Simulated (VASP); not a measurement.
**Phonon calculation of AlP (part 1 of 2)**

- system: AlP (F-43m, 2 atoms in the cell)
- method: Kohn-Sham DFT of a periodic cell, PBEsol, VASP PAW PBE potentials, recommended, no spin polarisation (VASP 6.6.1)

The structure derives from an entry of the Crystallography Open Database.

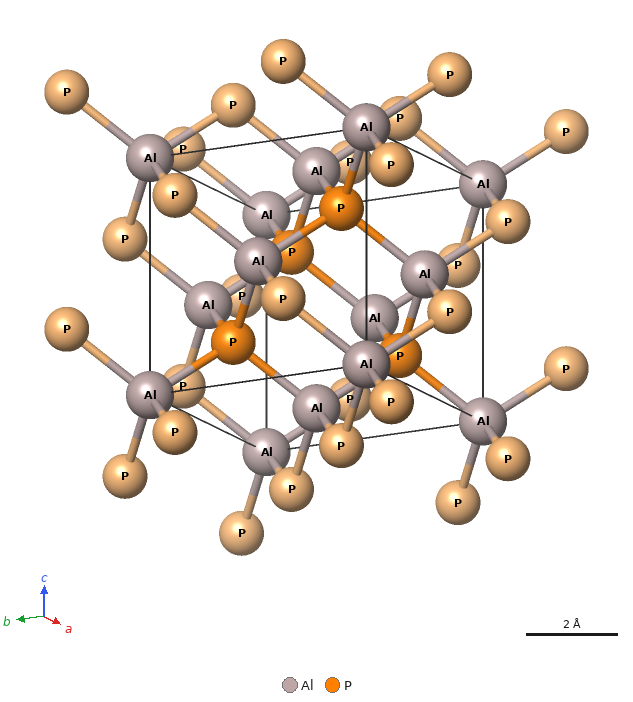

**Figure 1.** The structure as given in the input (ball-and-stick view of the cell 4 times as large as that of the calculation, set on its symmetry axes, seen at an oblique angle; neighbours outside the cell are drawn fainter). Near neighbours in the crystal (not all of them lie inside the picture): Al has 4 P at 2.36 Å; P has 4 Al at 2.36 Å.

INCAR
```
PREC = Accurate
ENCUT = 520
EDIFF = 1E-8
ISMEAR = 0
SIGMA = 0.01
LREAL = False
LASPH = True
NELM = 100
ALGO = Fast
ISIF = 2
LWAVE = False
LCHARG = True
GGA = PS
IBRION = 8
NSW = 1
```

KPOINTS
```
Automatic mesh
0
Gamma
  5 5 5
```

POSCAR
```
AlP
1.0
    0.0000000000      2.7255000000      2.7255000000
    2.7255000000      0.0000000000      2.7255000000
    2.7255000000      2.7255000000      0.0000000000
Al P
1 1
Direct
    0.0000000000      0.0000000000      0.0000000000
    0.2500000000      0.2500000000      0.2500000000
```

Hardware: 1 thread of AMD EPYC (Zen 3), 1656 GiB of memory available, shared host.

Run as:
```bash
cat potpaw_PBE.64/Al/POTCAR potpaw_PBE.64/P/POTCAR > POTCAR
mpirun -np 1 vasp_std > vasp.out
```

OSZICAR
```
N       E                     dE             d eps       ncg     rms          rms(c)
DAV:   1     0.126023010230E+02    0.12602E+02   -0.30192E+03   160   0.732E+02
DAV:   2    -0.107699005110E+02   -0.23372E+02   -0.23127E+02   232   0.905E+01
DAV:   3    -0.113426820501E+02   -0.57278E+00   -0.57278E+00   192   0.192E+01
DAV:   4    -0.113452389867E+02   -0.25569E-02   -0.25569E-02   288   0.148E+00
DAV:   5    -0.113452403769E+02   -0.13902E-05   -0.13902E-05   208   0.356E-02    0.441E+00
RMM:   6    -0.110221144081E+02    0.32313E+00   -0.34953E-01   160   0.325E+00    0.276E+00
RMM:   7    -0.109682513107E+02    0.53863E-01   -0.25243E-01   160   0.295E+00    0.120E+00
RMM:   8    -0.109662008147E+02    0.20505E-02   -0.29940E-02   160   0.129E+00    0.251E-01
RMM:   9    -0.109647100579E+02    0.14908E-02   -0.57033E-03   160   0.551E-01    0.699E-02
RMM:  10    -0.109648998214E+02   -0.18976E-03   -0.12224E-03   161   0.292E-01    0.712E-02
RMM:  11    -0.109648228061E+02    0.77015E-04   -0.28628E-04   160   0.146E-01    0.220E-02
RMM:  12    -0.109648261021E+02   -0.32960E-05   -0.32983E-05   161   0.576E-02    0.117E-02
RMM:  13    -0.109648270473E+02   -0.94518E-06   -0.65348E-06   162   0.262E-02    0.746E-03
RMM:  14    -0.109648263673E+02    0.67997E-06   -0.43247E-06   160   0.151E-02    0.378E-03
RMM:  15    -0.109648264180E+02   -0.50705E-07   -0.60296E-07   163   0.758E-03    0.282E-03
RMM:  16    -0.109648264366E+02   -0.18544E-07   -0.15591E-07   158   0.365E-03    0.274E-03
RMM:  17    -0.109648264067E+02    0.29878E-07   -0.44674E-08   148   0.182E-03    0.825E-04
RMM:  18    -0.109648263662E+02    0.40509E-07   -0.13691E-08   117   0.102E-03    0.995E-04
RMM:  19    -0.109648263568E+02    0.94047E-08   -0.30961E-09   107   0.508E-04
   1 F= -.10964826E+02 E0= -.10964826E+02  d E =-.647547E-12
 Linear response reoptimize wavefunctions
DAV:   1    -0.109648263580E+02   -0.11499E-08   -0.77327E-10   200   0.230E-04
DAV:   2    -0.109648263580E+02   -0.11937E-11   -0.12387E-11   160   0.266E-05
 Linear response DOF=           2
 Linear response progress:
  Degree of freedom:   1/  2
       N       E                     dE             d eps       ncg     rms          rms(c)
RMM:   1    -0.700111970702E-02   -0.70011E-02    0.53624E-04   981   0.713E-01
RMM:   2    -0.596494751715E-02    0.10362E-02   -0.41342E-04   705   0.166E-01    0.663E-02
RMM:   3    -0.589887178554E-02    0.66076E-04   -0.32454E-05   720   0.416E-02    0.393E-02
RMM:   4    -0.587693419056E-02    0.21938E-04    0.16102E-05   676   0.375E-02    0.613E-03
RMM:   5    -0.586731567004E-02    0.96185E-05    0.10902E-05   713   0.932E-03    0.962E-04
RMM:   6    -0.586532907294E-02    0.19866E-05    0.23495E-06   737   0.181E-03    0.442E-04
RMM:   7    -0.586392481134E-02    0.14043E-05    0.74671E-07   728   0.662E-04    0.909E-05
RMM:   8    -0.586392793926E-02   -0.31279E-08   -0.89991E-08   748   0.170E-04    0.408E-05
 Linear response progress:
  Degree of freedom:   2/  2
       N       E                     dE             d eps       ncg     rms          rms(c)
RMM:   1    -0.497802904972E-01   -0.49780E-01    0.41568E-02   988   0.183E+00
RMM:   2    -0.486542627835E-01    0.11260E-02   -0.25312E-04   701   0.263E-01    0.112E-01
RMM:   3    -0.490066414847E-01   -0.35238E-03   -0.10892E-04   681   0.787E-02    0.599E-02
RMM:   4    -0.495000084823E-01   -0.49337E-03   -0.12171E-04   688   0.632E-02    0.139E-02
RMM:   5    -0.494906175308E-01    0.93910E-05   -0.31445E-06   710   0.189E-02    0.575E-03
RMM:   6    -0.494929822747E-01   -0.23647E-05   -0.17820E-06   735   0.261E-03    0.467E-03
RMM:   7    -0.494949460804E-01   -0.19638E-05   -0.93564E-07   717   0.141E-03    0.420E-04
RMM:   8    -0.494949399212E-01    0.61592E-08   -0.13839E-07   764   0.304E-04    0.102E-04
RMM:   9    -0.494945958782E-01    0.34404E-06   -0.56390E-08   740   0.900E-05    0.315E-05
RMM:  10    -0.494947767920E-01   -0.18091E-06    0.37686E-09   761   0.277E-05    0.642E-06
RMM:  11    -0.494947699700E-01    0.68220E-08    0.23765E-08   805   0.905E-06    0.260E-06
 Linear response finished
```

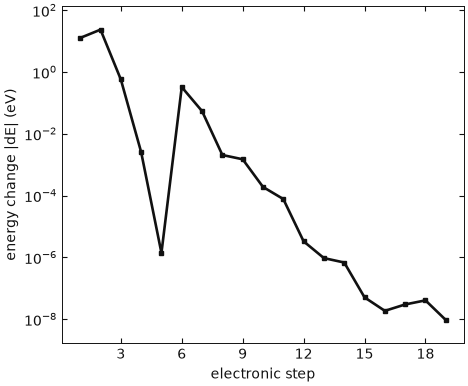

**Figure 2.** Convergence of the self-consistent field: energy change |dE| against the electronic step. It takes 19 electronic steps. The density is held fixed in the first few steps, and dE rises again when its update begins.

Parts of OUTCAR
```
PREC = Accurate
   ENCUT = 520
   EDIFF = 1E-8
   ISMEAR = 0
   LREAL = False
   LASPH = True
   NELM = 100
   ISIF = 2
   GGA = PS
   IBRION = 8
   NSW = 1

 ion  position               nearest neighbor table
   1  0.000  0.000  0.000-   2 2.36   2 2.36   2 2.36   2 2.36
   2  0.250  0.250  0.250-   1 2.36   1 2.36   1 2.36   1 2.36

  LATTYP: Found a face centered cubic cell.
 ALAT       =     5.4510000000

  Lattice vectors:

 A1 = (   0.0000000000,   2.7255000000,   2.7255000000)
 A2 = (   2.7255000000,   0.0000000000,   2.7255000000)
 A3 = (   2.7255000000,   2.7255000000,   0.0000000000)

Analysis of symmetry for initial positions (statically):
=====================================================================
 Subroutine PRICEL returns:
 Original cell was already a primitive cell.

 Routine SETGRP: Setting up the symmetry group for a
 face centered cubic supercell.

 Subroutine GETGRP returns: Found 24 space group operations
 (whereof 24 operations were pure point group operations)
 out of a pool of 48 trial point group operations.

The static configuration has the point symmetry T_d .

Analysis of symmetry for dynamics (positions and initial velocities):
=====================================================================
 Subroutine PRICEL returns:
 Original cell was already a primitive cell.

 Routine SETGRP: Setting up the symmetry group for a
 face centered cubic supercell.

 Subroutine GETGRP returns: Found 24 space group operations
 (whereof 24 operations were pure point group operations)
 out of a pool of 48 trial point group operations.

The dynamic configuration has the point symmetry T_d .

 Subroutine INISYM returns: Found 24 space group operations
 (whereof 24 operations are pure point group operations),
 and found     1 'primitive' translations

----------------------------------------------------------------------------------------

                                     Primitive cell

  volume of cell :      40.4919

  direct lattice vectors                    reciprocal lattice vectors
     0.000000000  2.725500000  2.725500000    -0.183452578  0.183452578  0.183452578
     2.725500000  0.000000000  2.725500000     0.183452578 -0.183452578  0.183452578
     2.725500000  2.725500000  0.000000000     0.183452578  0.183452578 -0.183452578

  length of vectors
     3.854439064  3.854439064  3.854439064     0.317749185  0.317749185  0.317749185

  position of ions in fractional coordinates (direct lattice)
     0.000000000  0.000000000  0.000000000
     0.250000000  0.250000000  0.250000000

  ion indices of the primitive-cell ions
   primitive index   ion index
                 1           1
                 2           2

----------------------------------------------------------------------------------------

 KPOINTS: Automatic mesh

Automatic generation of k-mesh.
 Grid dimensions read from file:
 generate k-points for:    5    5    5

 Generating k-lattice:

  Cartesian coordinates                     Fractional coordinates (reciprocal lattice)
    -0.036690516  0.036690516  0.036690516     0.200000000  0.000000000  0.000000000
     0.036690516 -0.036690516  0.036690516     0.000000000  0.200000000  0.000000000
     0.036690516  0.036690516 -0.036690516     0.000000000  0.000000000  0.200000000

  Length of vectors
     0.063549837  0.063549837  0.063549837

  Shift w.r.t. Gamma in fractional coordinates (k-lattice)
     0.000000000  0.000000000  0.000000000

 Subroutine IBZKPT returns following result:
 ===========================================

 Found     10 irreducible k-points:

 Following reciprocal coordinates:
            Coordinates               Weight
  0.000000  0.000000  0.000000      1.000000
  0.200000  0.000000  0.000000      8.000000
  0.400000  0.000000  0.000000      8.000000
  0.200000  0.200000  0.000000      6.000000
  0.400000  0.200000  0.000000     24.000000
 -0.400000  0.200000  0.000000     24.000000
 -0.200000  0.200000  0.000000     12.000000
  0.400000  0.400000  0.000000      6.000000
 -0.400000  0.400000  0.000000     12.000000
 -0.400000  0.400000  0.200000     24.000000
```

Cost: the PBEsol phonon run behind this needed 36 s on one MPI rank of AMD EPYC 7R13 (Zen 3). The machine was shared with other jobs, which can slow a run.
